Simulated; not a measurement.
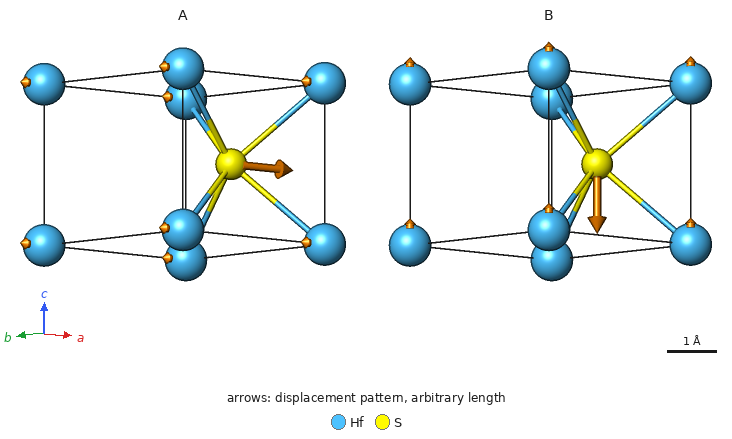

Modes of crystalline HfS, space group P-6m2 (No. 187), at the zone centre (one member of each degenerate set). Displacements are drawn as orange arrows; their common scale and sign are arbitrary. A ball-and-stick model of the cell of the calculation, seen from a free direction.

All numbers below come from DFT LDA, scalar-relativistic, plane waves, PAW.

The frequencies depend somewhat on the k-mesh and the smearing.

### Give the symmetry species and the selection rules of each.

A is E′, infrared- and Raman-active by symmetry (329 cm⁻¹). B is A₂″, infrared-active by symmetry (320 cm⁻¹). In a metal the free carriers screen the infrared response.

Time and hardware: the LDA phonon run behind this needed 22 min (wall time) on 2 threads of Intel Xeon at 2.5 GHz (Skylake/Cascade Lake), with a peak memory of 1.9 GiB. The host was shared, so the time is rough. The program was a development build.
